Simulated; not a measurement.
Run report: Al2In2SbAs3, geometry relaxation (part 1 of 2)

System: Al2In2SbAs3 (Cmm2, 8 atoms in the cell).
Method: DFT PBE, scalar-relativistic, plane waves, PAW, no spin polarisation.

The structure derives from a Materials Project entry. It belongs to a series of runs on one base structure; here: 3 of 4 Sb sites taken by As, cell and atoms relaxed. Figures and captions count atoms from 1; the log counts them from 0 in places.

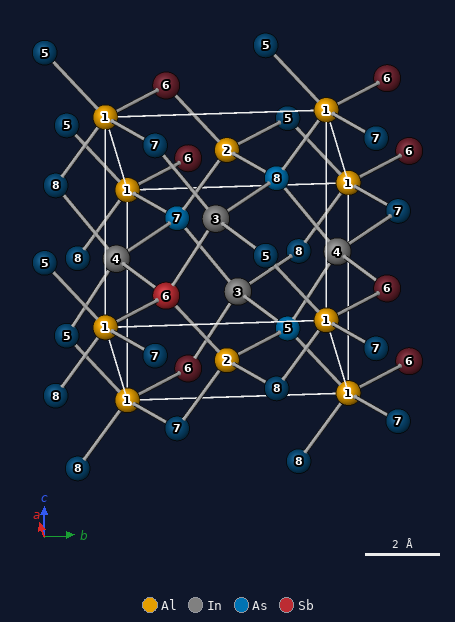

Fig. 1: The input geometry (ball-and-stick view of the cell of the calculation, seen at an oblique angle; neighbours outside the cell are drawn fainter; atoms are numbered from 1 in the order of the input).

Input
```yaml
crystal:
  lattice:
    - [4.2869452527, -4.2869452527, 0.0]
    - [4.2869452527, 4.2869452527, 0.0]
    - [0.0, 0.0, 6.0783526968]
  atoms:
    - { symbol: Al, position: [0.0, 0.0, 0.0] }
    - { symbol: Al, position: [0.5, 0.5, 0.0] }
    - { symbol: In, position: [0.0, 0.5, 0.5] }
    - { symbol: In, position: [0.5, 0.0, 0.5] }
    - { symbol: As, position: [0.25, 0.75, 0.2292632356] }
    - { symbol: Sb, position: [0.75, 0.25, 0.2292632356] }
    - { symbol: As, position: [0.25, 0.25, 0.7707367644] }
    - { symbol: As, position: [0.75, 0.75, 0.7707367644] }
basis:
  ecutwfc: 420
kpoints:
  mp_grid: { grid: [6, 6, 6] }
hamiltonian:
  xc: pbe
scf:
  occupations: { method: gaussian, width: 0.01 }
output:
  forces: true
  stress: true
  eigenvalues: true
relax:
  adjacent_minimum: "off"
  f_tol: 0.015
  max_steps: 60
  cell: { stress_tol: 0.15 }
```

Machine: 1 thread of Intel Xeon (Granite Rapids), 64 GiB of memory available, shared host.

Launched with:
```bash
dft run input.yaml --threads 1 --pin off --max-ram 2560MiB --backend cpu --events-out ev --progress --plain --runs-dir out
```

Log
```
Engine: dft, x86_64-unknown-linux-gnu
Pseudopotentials: kind: paw
Pseudopotential: Al, paw, valence charge 3, recommended cutoff 420 eV (normal), Al.paw
Pseudopotential: In, paw, valence charge 13, recommended cutoff 420 eV (normal), In.paw
Pseudopotential: As, paw, valence charge 15, recommended cutoff 420 eV (normal), As.paw
Pseudopotential: Sb, paw, valence charge 15, recommended cutoff 420 eV (normal), Sb.paw
Functional definition: PBE
  parameter kappa = 0.804
  parameter beta = 0.06672455060314922
  exchange = pbe_x(kappa = kappa, mu = beta*pi^2/3)
  correlation = pbe_c(beta = beta)
Crystal: 8 atoms, lattice volume = 223.415 Å³
Basis set: ecut = 420 eV, 4385 PW (Γ), exchange–correlation on 90×90×90 points (8 copies of the dense FFT grid, shifted against one another)
Bands: 56, of which v1, the nominal top of the filled ones, is band 46 counted from 1 (45 counted from 0)
Symmetry: 4 space group operations
Space group: Cmm2 (ITA 35), of the structure as read, at distance tolerance 6.1e-5 Å
k-points: 52 of 216 (time reversal used)
Non-local potential: Al, projectors of the file, l = 0: 2, l = 1: 2, l = 2: 1
Non-local potential: In, projectors of the file, l = 0: 2, l = 1: 2, l = 2: 2, l = 3: 2
Non-local potential: As, projectors of the file, l = 0: 2, l = 1: 2, l = 2: 3, l = 3: 1
Non-local potential: Sb, projectors of the file, l = 0: 2, l = 1: 2, l = 2: 2, l = 3: 2
PAW form: soft (Blöchl's): semilocal exchange-correlation on the pseudo side does not see the compensation charge
PAW one-centre angular grid: Al, 110 points (default); XC on 64 Gauss nodes
PAW one-centre angular grid: In, 590 points (default); XC on 64 Gauss nodes
PAW one-centre angular grid: As, 590 points (default); XC on 64 Gauss nodes
PAW one-centre angular grid: Sb, 590 points (default); XC on 64 Gauss nodes
Initial density: superposition of atomic densities (neutral atoms: chi_scale 0, normalization atom), corrected by the library's trained network
Initial wavefunctions: pseudopotential atomic-orbital guess
Functional: x = pbe(κ = 0.804, μ = 0.2195149727645171), c = pbe(β = 0.06672455060314922)
SCF iter   1: F=—  HF=-33325.601511 eV  |F-HF|=—  |Δ(HF+E_count)|=         —  Δρ=1.97e-3  dr2=1.76e-2  ethr=1.77e-3  ⟨swp⟩=7.2  Hψ=12047  notcnv=0
preconditioner: auto → Resta (q_TF=auto, 2.353 Å⁻¹)  ε∞=3.3  [insulator: Δε(μ)=0.372 eV  Ē_g=11.732 eV  σ=0.010 eV  W_gap=1.00  n_scr=56 (ndim 8)  ℏωp=17.9 eV  f_vac=0.058  D(μ)=0.00/eV (n_scr^D=0)  ε∞_Penn≈3.3]
SCF iter   2: F=—  HF=-33325.595053 eV  |F-HF|=—  |Δ(HF+E_count)|=   6.46e-3  Δρ=9.76e-4  dr2=4.24e-3  ethr=1.92e-5  ⟨swp⟩=2.6  Hψ=4918  notcnv=0  defer=244
SCF iter   3: F=—  HF=-33325.594460 eV  |F-HF|=—  |Δ(HF+E_count)|=   5.93e-4  Δρ=3.31e-4  dr2=3.85e-4  ethr=4.61e-6  ⟨swp⟩=2.0  Hψ=3743  notcnv=0  defer=244
SCF iter   4: F=—  HF=-33325.594506 eV  |F-HF|=—  |Δ(HF+E_count)|=   4.62e-5  Δρ=1.24e-4  dr2=5.87e-5  ethr=4.18e-7  ⟨swp⟩=2.9  Hψ=4238  notcnv=0  defer=244
SCF iter   5: F=—  HF=-33325.594517 eV  |F-HF|=—  |Δ(HF+E_count)|=   1.06e-5  Δρ=3.52e-5  dr2=4.01e-6  ethr=6.38e-8  ⟨swp⟩=2.9  Hψ=4983  notcnv=0  defer=244
SCF iter   6: F=—  HF=-33325.594522 eV  |F-HF|=—  |Δ(HF+E_count)|=   4.85e-6  Δρ=1.57e-5  dr2=6.06e-7  ethr=4.36e-9  ⟨swp⟩=2.0  Hψ=5060  notcnv=0  defer=244
SCF iter   7: F=-33325.594523 eV  HF=-33325.594522 eV  |F-HF|=1.00e-7  |Δ(HF+E_count)|=   6.84e-7  Δρ=4.12e-6  dr2=3.60e-8  ethr=1.09e-10  ⟨swp⟩=10.6  Hψ=14673  notcnv=0
SCF 1 converged in 7 iterations: F = -33325.594523 eV  dr2 = 3.60e-8
  greatest PAW one-centre occupation: 0.999 electrons in one spin orbital (limit 2), on the As atom at site 4 (counted from 0), in its partial waves of l = 2
relax step   1: F+E_penalty+E_count = -33325.59452251 eV  Δ(F+E_penalty+E_count) = +0.000e0 eV  max|allowed force component| = 1.089e0 eV/Å  Δτ_max = 0.0000 Å  P = +0.415 GPa  Ω = 223.415 Å³  (7 SCF iters, dr2 threshold 1.00e-7 eV, accepted)
Crystal: 8 atoms, lattice volume = 225.272 Å³
Initial density: handed on by an earlier stage of this run
Initial wavefunctions: those handed on with the density
iter 1 solved again at ethr=1.52e-4 eV; its pass at ethr=3.10e-3 eV (dr2=1.40e-1 eV) is discarded
SCF iter   1: F=—  HF=-33325.639153 eV  |F-HF|=—  |Δ(HF+E_count)|=         —  Δρ=9.34e-3  dr2=1.40e-1  ethr=1.52e-4  ⟨swp⟩=2.6  Hψ=13025  notcnv=0
preconditioner: auto → Resta (q_TF=auto, 2.350 Å⁻¹)  ε∞=3.3  [insulator: Δε(μ)=0.085 eV  Ē_g=11.703 eV  σ=0.010 eV  W_gap=1.00  n_scr=56 (ndim 8)  ℏωp=17.8 eV  f_vac=0.055  D(μ)=0.00/eV (n_scr^D=0)  ε∞_Penn≈3.3]
SCF iter   2: F=—  HF=-33325.603946 eV  |F-HF|=—  |Δ(HF+E_count)|=   3.52e-2  Δρ=4.27e-3  dr2=3.65e-2  ethr=1.52e-4  ⟨swp⟩=2.6  Hψ=4830  notcnv=0
SCF iter   3: F=—  HF=-33325.598124 eV  |F-HF|=—  |Δ(HF+E_count)|=   5.82e-3  Δρ=8.81e-4  dr2=2.36e-3  ethr=3.97e-5  ⟨swp⟩=3.2  Hψ=4439  notcnv=0
SCF iter   4: F=—  HF=-33325.598550 eV  |F-HF|=—  |Δ(HF+E_count)|=   4.27e-4  Δρ=2.02e-4  dr2=1.13e-4  ethr=2.57e-6  ⟨swp⟩=2.1  Hψ=4140  notcnv=0
SCF iter   5: F=—  HF=-33325.598617 eV  |F-HF|=—  |Δ(HF+E_count)|=   6.64e-5  Δρ=8.48e-5  dr2=2.51e-5  ethr=1.23e-7  ⟨swp⟩=2.0  Hψ=5304  notcnv=0
SCF iter   6: F=—  HF=-33325.598622 eV  |F-HF|=—  |Δ(HF+E_count)|=   5.27e-6  Δρ=2.97e-5  dr2=3.00e-6  ethr=2.72e-8  ⟨swp⟩=2.0  Hψ=5304  notcnv=0
SCF iter   7: F=-33325.598627 eV  HF=-33325.598627 eV  |F-HF|=3.20e-7  |Δ(HF+E_count)|=   4.75e-6  Δρ=8.57e-6  dr2=2.69e-7  ethr=8.70e-10  ⟨swp⟩=7.2  Hψ=12560  notcnv=0
SCF 2 converged in 7 iterations: F = -33325.598627 eV  dr2 = 2.69e-7
  greatest PAW one-centre occupation: 0.999 electrons in one spin orbital (limit 2), on the As atom at site 6 (counted from 0), in its partial waves of l = 2
relax step   2: F+E_penalty+E_count = -33325.59862693 eV  Δ(F+E_penalty+E_count) = -4.104e-3 eV  max|allowed force component| = 9.538e-1 eV/Å  Δτ_max = 0.1975 Å  P = -0.364 GPa  Ω = 225.272 Å³  energy of the carried Pulay correction = -3.675e-4 eV  (7 SCF iters, dr2 threshold 8.00e-7 eV, accepted)
Crystal: 8 atoms, lattice volume = 224.372 Å³
iter 1 solved again at ethr=3.67e-5 eV; its pass at ethr=3.10e-3 eV (dr2=3.38e-2 eV) is discarded
SCF iter   1: F=—  HF=-33325.809154 eV  |F-HF|=—  |Δ(HF+E_count)|=         —  Δρ=4.60e-3  dr2=3.36e-2  ethr=3.67e-5  ⟨swp⟩=3.1  Hψ=12493  notcnv=0
preconditioner: auto → Resta (q_TF=auto, 2.352 Å⁻¹)  ε∞=3.3  [insulator: Δε(μ)=0.050 eV  Ē_g=11.711 eV  σ=0.010 eV  W_gap=1.00  n_scr=56 (ndim 8)  ℏωp=17.9 eV  f_vac=0.046  D(μ)=0.00/eV (n_scr^D=0)  ε∞_Penn≈3.3]
SCF iter   2: F=—  HF=-33325.799672 eV  |F-HF|=—  |Δ(HF+E_count)|=   9.48e-3  Δρ=2.05e-3  dr2=8.02e-3  ethr=3.65e-5  ⟨swp⟩=3.0  Hψ=4937  notcnv=0
SCF iter   3: F=—  HF=-33325.798037 eV  |F-HF|=—  |Δ(HF+E_count)|=   1.64e-3  Δρ=4.39e-4  dr2=6.12e-4  ethr=8.72e-6  ⟨swp⟩=3.2  Hψ=5184  notcnv=0
SCF iter   4: F=—  HF=-33325.798079 eV  |F-HF|=—  |Δ(HF+E_count)|=   4.20e-5  Δρ=9.82e-5  dr2=2.94e-5  ethr=6.65e-7  ⟨swp⟩=2.0  Hψ=5008  notcnv=0
SCF iter   5: F=—  HF=-33325.798081 eV  |F-HF|=—  |Δ(HF+E_count)|=   2.71e-6  Δρ=5.08e-5  dr2=7.42e-6  ethr=3.20e-8  ⟨swp⟩=2.0  Hψ=5304  notcnv=0
SCF iter   6: F=—  HF=-33325.798088 eV  |F-HF|=—  |Δ(HF+E_count)|=   6.82e-6  Δρ=1.79e-5  dr2=1.13e-6  ethr=8.06e-9  ⟨swp⟩=2.0  Hψ=5304  notcnv=0
SCF iter   7: F=-33325.798090 eV  HF=-33325.798089 eV  |F-HF|=8.57e-8  |Δ(HF+E_count)|=   1.38e-6  Δρ=4.82e-6  dr2=8.88e-8  ethr=8.70e-10  ⟨swp⟩=6.7  Hψ=11190  notcnv=0
SCF 3 converged in 7 iterations: F = -33325.798090 eV  dr2 = 8.88e-8
  greatest PAW one-centre occupation: 0.999 electrons in one spin orbital (limit 2), on the As atom at site 7 (counted from 0), in its partial waves of l = 2
relax step   3: F+E_penalty+E_count = -33325.79808953 eV  Δ(F+E_penalty+E_count) = -1.995e-1 eV  max|allowed force component| = 1.514e-1 eV/Å  Δτ_max = 0.0965 Å  P = -0.212 GPa  Ω = 224.372 Å³  energy of the carried Pulay correction = -1.897e-4 eV  (7 SCF iters, dr2 threshold 8.00e-7 eV, accepted)
Crystal: 8 atoms, lattice volume = 223.060 Å³
Basis set: ecut = 420 eV, 4373 PW (Γ), exchange–correlation on 90×90×90 points (8 copies of the dense FFT grid, shifted against one another)
iter 1 solved again at ethr=2.92e-6 eV; its pass at ethr=3.10e-3 eV (dr2=2.68e-3 eV) is discarded
SCF iter   1: F=—  HF=-33325.801216 eV  |F-HF|=—  |Δ(HF+E_count)|=         —  Δρ=1.36e-3  dr2=3.08e-3  ethr=2.92e-6  ⟨swp⟩=3.5  Hψ=15088  notcnv=0
preconditioner: auto → Resta (q_TF=auto, 2.354 Å⁻¹)  ε∞=3.3  [insulator: Δε(μ)=0.078 eV  Ē_g=11.719 eV  σ=0.010 eV  W_gap=1.00  n_scr=56 (ndim 8)  ℏωp=17.9 eV  f_vac=0.046  D(μ)=0.00/eV (n_scr^D=0)  ε∞_Penn≈3.3]
SCF iter   2: F=—  HF=-33325.800368 eV  |F-HF|=—  |Δ(HF+E_count)|=   8.48e-4  Δρ=6.07e-4  dr2=6.29e-4  ethr=2.92e-6  ⟨swp⟩=2.1  Hψ=4782  notcnv=0
SCF iter   3: F=—  HF=-33325.800233 eV  |F-HF|=—  |Δ(HF+E_count)|=   1.35e-4  Δρ=1.36e-4  dr2=4.74e-5  ethr=6.83e-7  ⟨swp⟩=2.1  Hψ=4151  notcnv=0
SCF iter   4: F=—  HF=-33325.800237 eV  |F-HF|=—  |Δ(HF+E_count)|=   3.64e-6  Δρ=3.00e-5  dr2=3.39e-6  ethr=5.15e-8  ⟨swp⟩=2.0  Hψ=4784  notcnv=0
SCF iter   5: F=-33325.800235 eV  HF=-33325.800234 eV  |F-HF|=6.76e-7  |Δ(HF+E_count)|=   2.25e-6  Δρ=1.58e-5  dr2=6.71e-7  ethr=8.70e-10  ⟨swp⟩=7.4  Hψ=13570  notcnv=0
SCF 4 converged in 5 iterations: F = -33325.800235 eV  dr2 = 6.71e-7
relax step   4: F+E_penalty+E_count = -33325.80023513 eV  Δ(F+E_penalty+E_count) = -2.146e-3 eV  max|allowed force component| = 1.187e-1 eV/Å  Δτ_max = 0.0270 Å  P = +0.095 GPa  Ω = 223.060 Å³  energy of the carried Pulay correction = +7.061e-5 eV  (5 SCF iters, dr2 threshold 8.00e-7 eV, accepted)
Crystal: 8 atoms, lattice volume = 223.385 Å³
iter 1 solved again at ethr=7.18e-7 eV; its pass at ethr=3.10e-3 eV (dr2=6.61e-4 eV) is discarded
SCF iter   1: F=—  HF=-33325.803482 eV  |F-HF|=—  |Δ(HF+E_count)|=         —  Δρ=6.66e-4  dr2=8.18e-4  ethr=7.18e-7  ⟨swp⟩=3.8  Hψ=14440  notcnv=0
preconditioner: auto → Resta (q_TF=auto, 2.353 Å⁻¹)  ε∞=3.3  [insulator: Δε(μ)=0.128 eV  Ē_g=11.720 eV  σ=0.010 eV  W_gap=1.00  n_scr=56 (ndim 8)  ℏωp=17.9 eV  f_vac=0.047  D(μ)=0.00/eV (n_scr^D=0)  ε∞_Penn≈3.3]
SCF iter   2: F=—  HF=-33325.803304 eV  |F-HF|=—  |Δ(HF+E_count)|=   1.78e-4  Δρ=3.41e-4  dr2=2.44e-4  ethr=7.18e-7  ⟨swp⟩=2.0  Hψ=3945  notcnv=0
SCF iter   3: F=—  HF=-33325.803254 eV  |F-HF|=—  |Δ(HF+E_count)|=   5.05e-5  Δρ=4.54e-5  dr2=6.11e-6  ethr=2.66e-7  ⟨swp⟩=2.0  Hψ=3709  notcnv=0
SCF iter   4: F=-33325.803254 eV  HF=-33325.803254 eV  |F-HF|=1.90e-7  |Δ(HF+E_count)|=   5.52e-8  Δρ=1.45e-5  dr2=6.22e-7  ethr=8.70e-10  ⟨swp⟩=7.8  Hψ=14273  notcnv=0
SCF 5 converged in 4 iterations: F = -33325.803254 eV  dr2 = 6.22e-7
relax step   5: F+E_penalty+E_count = -33325.80325352 eV  Δ(F+E_penalty+E_count) = -3.018e-3 eV  max|allowed force component| = 2.554e-2 eV/Å  Δτ_max = 0.0218 Å  P = +0.033 GPa  Ω = 223.385 Å³  energy of the carried Pulay correction = +5.981e-6 eV  (4 SCF iters, dr2 threshold 8.00e-7 eV, accepted)
Crystal: 8 atoms, lattice volume = 223.470 Å³
iter 1 solved again at ethr=3.05e-8 eV; its pass at ethr=3.10e-3 eV (dr2=2.81e-5 eV) is discarded
SCF iter   1: F=—  HF=-33325.803406 eV  |F-HF|=—  |Δ(HF+E_count)|=         —  Δρ=1.35e-4  dr2=2.84e-5  ethr=3.05e-8  ⟨swp⟩=3.2  Hψ=13158  notcnv=0
preconditioner: auto → Resta (q_TF=auto, 2.353 Å⁻¹)  ε∞=3.3  [insulator: Δε(μ)=0.124 eV  Ē_g=11.716 eV  σ=0.010 eV  W_gap=1.00  n_scr=56 (ndim 8)  ℏωp=17.9 eV  f_vac=0.047  D(μ)=0.00/eV (n_scr^D=0)  ε∞_Penn≈3.3]
SCF iter   2: F=—  HF=-33325.803411 eV  |F-HF|=—  |Δ(HF+E_count)|=   5.55e-6  Δρ=7.26e-5  dr2=9.03e-6  ethr=3.05e-8  ⟨swp⟩=1.0  Hψ=2912  notcnv=0
SCF iter   3: F=—  HF=-33325.803411 eV  |F-HF|=—  |Δ(HF+E_count)|=   3.45e-7  Δρ=1.10e-5  dr2=3.67e-7  ethr=9.81e-9  ⟨swp⟩=2.2  Hψ=4960  notcnv=0
SCF iter   4: F=-33325.803411 eV  HF=-33325.803411 eV  |F-HF|=1.17e-8  |Δ(HF+E_count)|=   1.66e-7  Δρ=3.85e-6  dr2=3.97e-8  ethr=4.43e-11  ⟨swp⟩=4.2  Hψ=12400  notcnv=0
SCF 6 converged in 4 iterations: F = -33325.803411 eV  dr2 = 3.97e-8
relax step   6: F+E_penalty+E_count = -33325.80341071 eV  Δ(F+E_penalty+E_count) = -1.572e-4 eV  max|allowed force component| = 8.767e-3 eV/Å  Δτ_max = 0.0040 Å  P = +0.009 GPa  Ω = 223.470 Å³  energy of the carried Pulay correction = -1.094e-5 eV  (4 SCF iters, dr2 threshold 4.08e-8 eV, accepted)
Initial wavefunctions: pseudopotential atomic-orbital guess (no wavefunctions were taken with the density)
iter 1 solved again at ethr=2.96e-7 eV; its pass at ethr=3.10e-3 eV (dr2=2.73e-4 eV) is discarded
SCF iter   1: F=—  HF=-33325.803453 eV  |F-HF|=—  |Δ(HF+E_count)|=         —  Δρ=6.55e-6  dr2=4.38e-8  ethr=2.96e-7  ⟨swp⟩=3.5  Hψ=19687  notcnv=0
eigensolver tolerance schedule: the retry pair's looser diagonalisation over-reported the residual by 6218.88 of it (diagonalisation noise at 1.47 of the residual, at the tolerance the schedule requests for it); recorded, not acted on — ethr = c·dr2/N_el stays at c = 1.0e-1
preconditioner: auto → Resta (q_TF=auto, 2.353 Å⁻¹)  ε∞=3.3  [insulator: Δε(μ)=0.123 eV  Ē_g=11.716 eV  σ=0.010 eV  W_gap=1.00  n_scr=56 (ndim 8)  ℏωp=17.9 eV  f_vac=0.047  D(μ)=0.00/eV (n_scr^D=0)  ε∞_Penn≈3.3]
SCF iter   2: F=—  HF=-33325.803436 eV  |F-HF|=—  |Δ(HF+E_count)|=   1.69e-5  Δρ=3.60e-6  dr2=1.73e-8  ethr=4.76e-11  ⟨swp⟩=3.2  Hψ=6174  notcnv=0
SCF iter   3: F=—  HF=-33325.803436 eV  |F-HF|=—  |Δ(HF+E_count)|=   2.30e-7  Δρ=1.31e-6  dr2=4.46e-9  ethr=1.88e-11  ⟨swp⟩=2.0  Hψ=4575  notcnv=0
SCF iter   4: F=-33325.803436 eV  HF=-33325.803436 eV  |F-HF|=2.18e-9  |Δ(HF+E_count)|=   1.76e-8  Δρ=3.64e-7  dr2=2.80e-10  ethr=1.00e-12  ⟨swp⟩=3.0  Hψ=11212  notcnv=0
SCF 7 converged in 4 iterations: F = -33325.803436 eV  dr2 = 2.80e-10
relax step   7: F+E_penalty+E_count = -33325.80343633 eV  Δ(F+E_penalty+E_count) = -2.562e-5 eV  max|allowed force component| = 8.793e-3 eV/Å  Δτ_max = 0.0000 Å  P = +0.008 GPa  Ω = 223.470 Å³  stress off target by 1.10e-2 GPa  SCF on the basis re-selected at this cell (its energy is not comparable with the rows above)  (4 SCF iters)
```

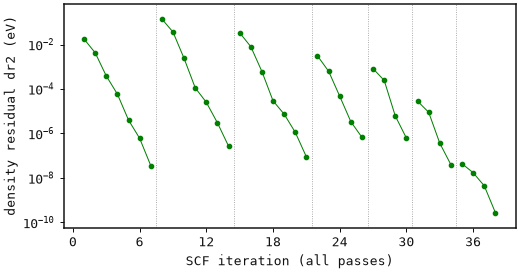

Fig. 2: Convergence of the self-consistent field: density residual dr2 against the SCF iteration. The dotted lines part the SCF passes of the relaxation: geometry steps, rejected trials and re-solves on a re-selected basis. The 7 passes take 4 to 7 iterations each, 38 in all.

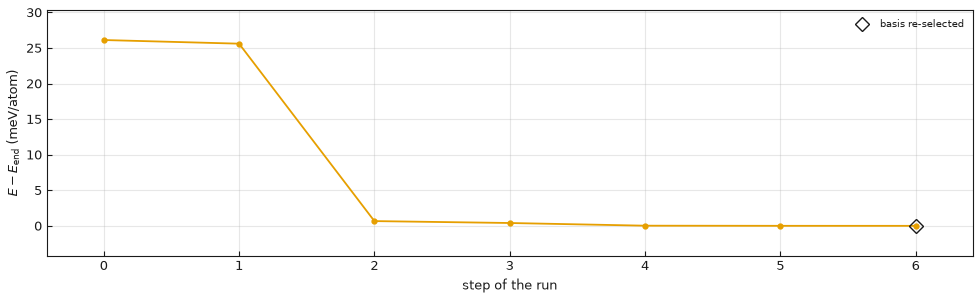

Fig. 3: Progress of the relaxation, step by step (the first geometry is step 0 here and step 1 in the log).

Time and hardware: the PBE cell relaxation behind this (8 atoms in its input) took 3.4 min on one thread of Intel Xeon 6975P-C (Granite Rapids). The machine was shared with other jobs. The program was a development build.
